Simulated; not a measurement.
## Field-gradient calculation, with input and output: La2Zr2O7 (part 1 of 2)

La2Zr2O7 (22 atoms in the cell), computed with DFT, r2SCAN, plane-wave PAW, default files, scalar-relativistic, no spin polarisation.

The structure derives from an entry of the Crystallography Open Database. It belongs to a series of runs on one base structure; here: functional r2SCAN. Figures and captions count atoms from 1; the log counts them from 0 in places.

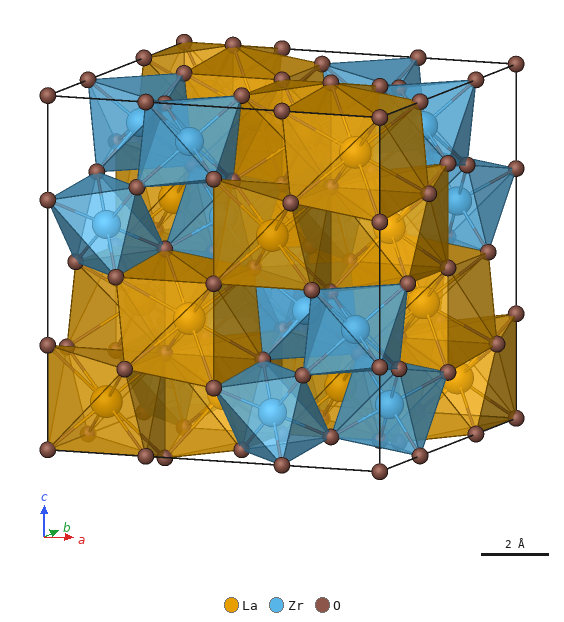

Fig. 1: The structure as given in the input (polyhedral view of the cell 4 times as large as that of the calculation, set on its symmetry axes, seen slightly off an axis; polyhedra are completed across the faces of the cell).

## Results in brief

```csv
quantity,value
outcome,converged
space group (tolerance 0.01 Å),Fd-3m (227)
electrons treated,176
free energy,−49846.1859 eV
Fermi energy,11.554 eV
gap on the k-point mesh,4.73 eV
pressure,1.99 GPa
field gradient V_zz (10²¹ V/m²),"La −16.27, La −16.27, La −16.27, La −16.27, Zr 10.76, Zr 10.76, Zr 10.76, Zr 10.76 (the first 8 of 22 sites)"
largest force (length of the vector),0.279 eV/Å
hardware,"4 threads of Arm Neoverse N1, 54 GiB of memory available, shared host"
wall time,34 s (CPU time 2.1 min)
peak memory,2.1 GiB
```

## Remarks

Warnings of the run: the field gradients leave out spin–orbit coupling.

## Input
```yaml
crystal:
  lattice:
    - [0.0, 5.393, 5.393]
    - [5.393, 0.0, 5.393]
    - [5.393, 5.393, 0.0]
  atoms:
    - { symbol: La, position: [0.125, 0.125, 0.125] }
    - { symbol: La, position: [0.625, 0.125, 0.125] }
    - { symbol: La, position: [0.125, 0.125, 0.625] }
    - { symbol: La, position: [0.125, 0.625, 0.125] }
    - { symbol: Zr, position: [0.625, 0.625, 0.625] }
    - { symbol: Zr, position: [0.125, 0.625, 0.625] }
    - { symbol: Zr, position: [0.625, 0.625, 0.125] }
    - { symbol: Zr, position: [0.625, 0.125, 0.625] }
    - { symbol: O, position: [0.705, 0.295, 0.295] }
    - { symbol: O, position: [0.545, 0.955, 0.545] }
    - { symbol: O, position: [0.295, 0.705, 0.705] }
    - { symbol: O, position: [0.955, 0.545, 0.955] }
    - { symbol: O, position: [0.295, 0.705, 0.295] }
    - { symbol: O, position: [0.545, 0.545, 0.955] }
    - { symbol: O, position: [0.705, 0.295, 0.705] }
    - { symbol: O, position: [0.955, 0.955, 0.545] }
    - { symbol: O, position: [0.545, 0.955, 0.955] }
    - { symbol: O, position: [0.295, 0.295, 0.705] }
    - { symbol: O, position: [0.955, 0.545, 0.545] }
    - { symbol: O, position: [0.705, 0.705, 0.295] }
    - { symbol: O, position: [0.0, 0.0, 0.0] }
    - { symbol: O, position: [0.25, 0.25, 0.25] }
kpoints:
  mp_grid: { grid: [4, 4, 4] }
scf:
  occupations: { method: fermi_dirac, width: 0.01 }
hamiltonian:
  xc: r2scan
  pseudopotentials: { kind: paw }
output:
  forces: true
  stress: true
  populations: true
  efg:
    quadrupole_moments_barn: { La: 0.206, Zr: -0.176, O: -0.02558 }
    contact_densities: true
  write_density: true
  write_potential: true
  elf: true
  volumetric_format: npy
```

Run as:
```bash
dft run input.yaml --threads 4 --pin off --max-ram 8192MiB --backend cpu --events-out ev --progress --plain --runs-dir out
```

## Output
```
La: projections on atomic orbitals take those of the free atom [Kr 4d10] 4f0 5s2 5p6 5d1 6s2, of charge +0.00 (hamiltonian.pseudopotentials.projection_atoms); the dataset's partial waves leave at most 1.9e-5 of an orbital's norm unspanned inside its sphere
Zr, La: output.efg is read without spin–orbit coupling, which moves field gradients at and beside such atoms by some per cent and up to a factor of two; PAW files take it under magnetization.noncollinear and magnetization.spin_orbit
Engine: dft, aarch64-unknown-linux-gnu
Pseudopotentials: kind: paw
Pseudopotential: La, paw, valence charge 11, recommended cutoff 500 eV (meta_gga), La.paw
Pseudopotential: Zr, paw, valence charge 12, recommended cutoff 500 eV (meta_gga), Zr.paw
Pseudopotential: O, paw, valence charge 6, recommended cutoff 500 eV (meta_gga), O.paw
Functional definition: r2SCAN
  parameter k0 = 0.174
  parameter k1 = 0.065
  parameter a1 = 4.9479
  exchange = r2scan_x(k0 = k0, k1 = k1, a1 = a1)
  correlation = r2scan_c
Crystal: 22 atoms, lattice volume = 313.705 Å³
Basis set: ecut = 500 eV, 7823 PW (Γ), exchange–correlation on 240×240×240 points (64 copies of the dense FFT grid, shifted against one another)
Bands: 110, of which v1, the nominal top of the filled ones, is band 88 counted from 1 (87 counted from 0)
Symmetry: 48 space group operations
Space group: Fd-3m (ITA 227), of the structure as read, at distance tolerance 6.8e-5 Å
k-points: 8 of 64
Non-local potential: La, projectors of the file, l = 0: 3, l = 1: 2, l = 2: 2, l = 3: 3
Non-local potential: Zr, projectors of the file, l = 0: 3, l = 1: 2, l = 2: 2, l = 3: 2
Non-local potential: O, projectors of the file, l = 0: 2, l = 1: 2, l = 2: 1
PAW form: soft (Blöchl's): semilocal exchange-correlation on the pseudo side does not see the compensation charge
PAW frozen core: La, regenerated for the run's functional (the file was generated under x = pbe(κ = 0.804, μ = 0.2195149727645171), c = pbe(β = 0.06672455060314922))
PAW frozen core: Zr, regenerated for the run's functional (the file was generated under x = pbe(κ = 0.804, μ = 0.2195149727645171), c = pbe(β = 0.06672455060314922))
PAW frozen core: O, regenerated for the run's functional (the file was generated under x = pbe(κ = 0.804, μ = 0.2195149727645171), c = pbe(β = 0.06672455060314922))
PAW one-centre angular grid: La, 974 points (default); XC on 160 Gauss nodes
PAW one-centre angular grid: Zr, 590 points (default); XC on 160 Gauss nodes
PAW one-centre angular grid: O, 302 points (default); XC on 160 Gauss nodes
Initial density: superposition of atomic densities (neutral atoms: chi_scale 0, normalization atom), corrected by the library's trained network
Initial wavefunctions: pseudopotential atomic-orbital guess
Functional: x = r2scan, c = r2scan; τ floored in thin density (d = 2e-4 eV/Å³)
SCF iter   1: F=—  HF=-49845.786434 eV  |F-HF|=—  |Δ(HF+E_count)|=         —  Δρ=1.32e-2  dr2=7.38e-1  dr2_τ=1.14e0  ethr=1.77e-3  ⟨swp⟩=6.4  Hψ=3329  notcnv=0  defer=35
preconditioner: auto → Resta (q_TF=auto, 2.478 Å⁻¹)  ε∞=3.8  [insulator: Δε(μ)=4.971 eV  Ē_g=15.786 eV  σ=0.010 eV  W_gap=1.00  n_scr=64 (ndim 8)  ℏωp=26.5 eV  f_vac=0.027  D(μ)=0.00/eV (n_scr^D=0)  ε∞_Penn≈3.8]
SCF iter   2: F=—  HF=-49846.203122 eV  |F-HF|=—  |Δ(HF+E_count)|=   4.17e-1  Δρ=6.21e-3  dr2=7.92e-2  dr2_τ=2.29e-2  ethr=4.20e-4  ⟨swp⟩=3.8  Hψ=1665  notcnv=0  defer=130
SCF iter   3: F=—  HF=-49846.187868 eV  |F-HF|=—  |Δ(HF+E_count)|=   1.53e-2  Δρ=2.36e-3  dr2=1.64e-2  dr2_τ=1.21e-3  ethr=4.50e-5  ⟨swp⟩=5.0  Hψ=1555  notcnv=0  defer=130
SCF iter   4: F=—  HF=-49846.185262 eV  |F-HF|=—  |Δ(HF+E_count)|=   2.61e-3  Δρ=5.79e-4  dr2=7.52e-4  dr2_τ=9.18e-5  ethr=9.32e-6  ⟨swp⟩=5.0  Hψ=1584  notcnv=0  defer=130
SCF iter   5: F=—  HF=-49846.185402 eV  |F-HF|=—  |Δ(HF+E_count)|=   1.40e-4  Δρ=2.41e-4  dr2=1.64e-4  dr2_τ=2.30e-5  ethr=4.27e-7  ⟨swp⟩=2.9  Hψ=1575  notcnv=0  defer=133
SCF iter   6: F=—  HF=-49846.185367 eV  |F-HF|=—  |Δ(HF+E_count)|=   3.57e-5  Δρ=9.39e-5  dr2=2.33e-5  dr2_τ=2.63e-6  ethr=9.31e-8  ⟨swp⟩=2.0  Hψ=1261  notcnv=0  defer=133
SCF iter   7: F=—  HF=-49846.185887 eV  |F-HF|=—  |Δ(HF+E_count)|=   5.20e-4  Δρ=2.46e-5  dr2=2.25e-6  dr2_τ=1.89e-7  ethr=1.32e-8  ⟨swp⟩=2.5  Hψ=1367  notcnv=0  defer=133
SCF iter   8: F=—  HF=-49846.185887 eV  |F-HF|=—  |Δ(HF+E_count)|=   6.60e-8  Δρ=7.20e-6  dr2=1.86e-7  dr2_τ=5.63e-9  ethr=1.28e-9  ⟨swp⟩=2.0  Hψ=1318  notcnv=0  defer=133
SCF iter   9: F=-49846.185887 eV  HF=-49846.185887 eV  |F-HF|=2.91e-10  |Δ(HF+E_count)|=   8.19e-9  Δρ=8.23e-7  dr2=2.07e-9  dr2_τ=2.72e-10  ethr=5.68e-11  ⟨swp⟩=18.5  Hψ=7539  notcnv=0
SCF 1 converged in 9 iterations: F = -49846.185887 eV  dr2 = 2.07e-9
  greatest PAW one-centre occupation: 0.991 electrons in one spin orbital (limit 2), on the Zr atom at site 4 (counted from 0), in its partial waves of l = 1
```

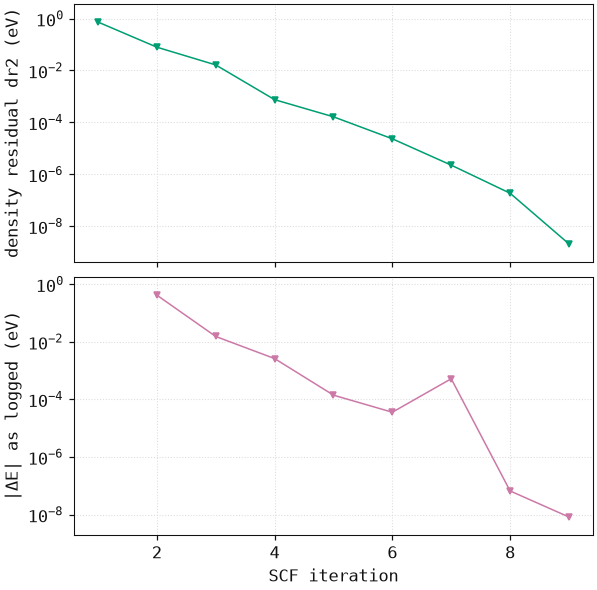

Fig. 2: Convergence of the self-consistent field: density residual dr2 and size of the energy change against the SCF iteration. The residual falls at every step.

```
SCF converged after 9 iterations
Free energy (F): -49846.185887 eV
Harris-Foulkes:  -49846.185887 eV  (|F-HF|=2.91e-10)
Internal energy: -49846.185887 eV  (E = F + TS)
E sigma→0 (E₀):  -49846.185887 eV
Fermi energy:    11.553720 eV
--- Per-component energies (eV) ---
  E_band       = -588.902695
  E_kinetic    = 4588.579395
  E_local      = -8812.623206  (includes V_loc(G=0)·N_el)
  E_nonlocal   = 1340.666052
  E_hartree    = 3097.258329
  E_xc         = -2197.841258
  E_vxc        = -2991.724963  (∫ρ·V_xc dr)
  E_paw        = -35870.810753  (= ΣΔE_a)
  E_vpaw       = -1087.009723  (= ΣTr[D̂ρ^β])
  E_aug_tail   = 0.014773  (compensation charges beyond the density's cutoff)
  E_vtau       = 178.676106  (kinetic-family band-sum trace: ∫τ·v_τ [+ j·A + Jᵃ·Aᵃ] dr)
  E_ewald      = -11990.597130
  E_core_change = -0.832090  (= ΣΔE_core)
  E_smearing   = -0.000000  (= −TS)
  E_closure    = 0.000000  (closes the sum)
  Σ components = -49846.185887   (vs F -49846.185887, Δ=0.00e0)
--- Forces (eV/Å), atoms counted from 1 ---
  atom   1  La    -0.00000000    -0.00000000    -0.00000000
  atom   2  La     0.00000000     0.00000000    -0.00000000
  atom   3  La    -0.00000000     0.00000000    -0.00000000
  atom   4  La     0.00000000     0.00000000    -0.00000000
  atom   5  Zr     0.00000000    -0.00000000     0.00000000
  atom   6  Zr     0.00000000    -0.00000000     0.00000000
  atom   7  Zr     0.00000000    -0.00000000     0.00000000
  atom   8  Zr     0.00000000    -0.00000000    -0.00000000
  atom   9  O     -0.27903059     0.00000000    -0.00000000
  atom  10  O     -0.00000000    -0.27903059    -0.00000000
  atom  11  O      0.27903059    -0.00000000    -0.00000000
  atom  12  O      0.00000000     0.27903059    -0.00000000
  atom  13  O     -0.00000000    -0.27903059     0.00000000
  atom  14  O      0.00000000     0.00000000    -0.27903059
  atom  15  O      0.00000000     0.27903059     0.00000000
  atom  16  O      0.00000000    -0.00000000     0.27903059
  atom  17  O      0.27903059    -0.00000000     0.00000000
  atom  18  O     -0.00000000     0.00000000    -0.27903059
  atom  19  O     -0.27903059     0.00000000     0.00000000
  atom  20  O     -0.00000000     0.00000000     0.27903059
  atom  21  O      0.00000000     0.00000000     0.00000000
  atom  22  O     -0.00000000    -0.00000000    -0.00000000
  max |Σ_I F_I| component: 1.67e-16 eV/Å
--- Stress (GPa, compression-positive) ---
        1.986359       0.000000       0.000000
        0.000000       1.986359       0.000000
        0.000000       0.000000       1.986359
  P = ⅓ Tr σ = 1.9864 GPa (19.864 kbar)
--- PAW observables at the nuclei: V_zz in 10²¹ V/m², potentials from the cell's mean, atoms counted from 1 ---
  atom   1  La V_zz =   -16.267992   η = 0.0000   by run symmetry: allowed   C_q = -81.0318 MHz
            electrostatic potential = -9875.763817 V   contact ρ = 2245797.883619 e/Å³
  atom   2  La V_zz =   -16.267992   η = 0.0000   by run symmetry: allowed   C_q = -81.0318 MHz
            electrostatic potential = -9875.763817 V   contact ρ = 2245797.883619 e/Å³
  atom   3  La V_zz =   -16.267992   η = 0.0000   by run symmetry: allowed   C_q = -81.0318 MHz
            electrostatic potential = -9875.763817 V   contact ρ = 2245797.883619 e/Å³
  atom   4  La V_zz =   -16.267992   η = 0.0000   by run symmetry: allowed   C_q = -81.0318 MHz
            electrostatic potential = -9875.763817 V   contact ρ = 2245797.883619 e/Å³
  atom   5  Zr V_zz =   +10.759693   η = 0.0000   by run symmetry: allowed   C_q = -45.7896 MHz
            electrostatic potential = -5925.263738 V   contact ρ = 490172.537914 e/Å³
  atom   6  Zr V_zz =   +10.759693   η = 0.0000   by run symmetry: allowed   C_q = -45.7896 MHz
            electrostatic potential = -5925.263738 V   contact ρ = 490172.537914 e/Å³
  atom   7  Zr V_zz =   +10.759693   η = 0.0000   by run symmetry: allowed   C_q = -45.7896 MHz
            electrostatic potential = -5925.263738 V   contact ρ = 490172.537914 e/Å³
  atom   8  Zr V_zz =   +10.759693   η = 0.0000   by run symmetry: allowed   C_q = -45.7896 MHz
            electrostatic potential = -5925.263738 V   contact ρ = 490172.537914 e/Å³
  atom   9  O  V_zz =    -2.024387   η = 0.8726   by run symmetry: allowed   C_q = +1.2521 MHz
            electrostatic potential = -627.920057 V   contact ρ = 2151.926150 e/Å³
  atom  10  O  V_zz =    -2.024387   η = 0.8726   by run symmetry: allowed   C_q = +1.2521 MHz
            electrostatic potential = -627.920057 V   contact ρ = 2151.926150 e/Å³
  atom  11  O  V_zz =    -2.024387   η = 0.8726   by run symmetry: allowed   C_q = +1.2521 MHz
            electrostatic potential = -627.920057 V   contact ρ = 2151.926150 e/Å³
  atom  12  O  V_zz =    -2.024387   η = 0.8726   by run symmetry: allowed   C_q = +1.2521 MHz
            electrostatic potential = -627.920057 V   contact ρ = 2151.926150 e/Å³
  atom  13  O  V_zz =    -2.024387   η = 0.8726   by run symmetry: allowed   C_q = +1.2521 MHz
            electrostatic potential = -627.920057 V   contact ρ = 2151.926150 e/Å³
  atom  14  O  V_zz =    -2.024387   η = 0.8726   by run symmetry: allowed   C_q = +1.2521 MHz
            electrostatic potential = -627.920057 V   contact ρ = 2151.926150 e/Å³
  atom  15  O  V_zz =    -2.024387   η = 0.8726   by run symmetry: allowed   C_q = +1.2521 MHz
            electrostatic potential = -627.920057 V   contact ρ = 2151.926150 e/Å³
  atom  16  O  V_zz =    -2.024387   η = 0.8726   by run symmetry: allowed   C_q = +1.2521 MHz
            electrostatic potential = -627.920057 V   contact ρ = 2151.926150 e/Å³
  atom  17  O  V_zz =    -2.024387   η = 0.8726   by run symmetry: allowed   C_q = +1.2521 MHz
            electrostatic potential = -627.920057 V   contact ρ = 2151.926150 e/Å³
  atom  18  O  V_zz =    -2.024387   η = 0.8726   by run symmetry: allowed   C_q = +1.2521 MHz
            electrostatic potential = -627.920057 V   contact ρ = 2151.926150 e/Å³
  atom  19  O  V_zz =    -2.024387   η = 0.8726   by run symmetry: allowed   C_q = +1.2521 MHz
            electrostatic potential = -627.920057 V   contact ρ = 2151.926150 e/Å³
  atom  20  O  V_zz =    -2.024387   η = 0.8726   by run symmetry: allowed   C_q = +1.2521 MHz
            electrostatic potential = -627.920057 V   contact ρ = 2151.926150 e/Å³
  atom  21  O  V_zz =    +0.000000   η = 0.0000   by run symmetry: forbidden   C_q = -0.0000 MHz
            electrostatic potential = -627.573513 V   contact ρ = 2153.072366 e/Å³
  atom  22  O  V_zz =    +0.000000   η = 0.0000   by run symmetry: forbidden   C_q = -0.0000 MHz
            electrostatic potential = -627.573513 V   contact ρ = 2153.072366 e/Å³
--- Band table (eV; the first three rows and the last of 8) ---
  k-point 0: bands = ["-39.1297", "-39.1108", "-39.1108", "-39.1108", "-21.6502", "-21.4501", "-21.4501", "-21.4501", "-16.9207", "-16.8745", "-16.8745", "-16.8745", "-16.8603", "-16.8603", "-16.4879", "-16.4879", "-16.4879", "-16.4860", "-16.4860", "-16.4860", "-10.2316", "-8.4111", "-8.1624", "-7.9469", "-7.9469", "-7.9469", "-7.8228", "-7.8228", "-7.5037", "-7.5037", "-7.3627", "-7.3627", "-7.3627", "-6.7458", "-5.0101", "-5.0101", "-5.0101", "-4.6261", "-4.6261", "-4.6261", "-4.2181", "-4.2181", "-4.2181", "-4.0297", "-4.0297", "-2.3396", "5.2939", "5.2939", "5.2939", "5.5439", "5.5439", "5.5439", "5.8339", "5.8339", "5.8339", "5.9623", "6.1162", "6.1162", "6.1162", "6.8165", "6.8165", "7.3389", "7.7998", "7.7998", "7.7998", "7.9033", "7.9033", "7.9033", "8.1237", "8.1237", "8.1237", "8.1471", "8.1471", "8.1471", "8.1734", "8.1734", "8.1734", "8.3506", "8.3506", "8.3506", "8.6107", "8.6107", "8.7248", "8.7248", "8.7248", "9.1887", "9.1887", "9.1887", "13.9494", "14.5695", "14.5695", "14.5695", "14.6214", "14.6214", "14.6493", "14.6493", "14.6493", "14.6494", "14.6494", "14.7876", "14.8379", "14.8379", "14.8379", "14.9427", "14.9427", "14.9427", "14.9780", "15.0046", "15.0046", "15.0570"]
```
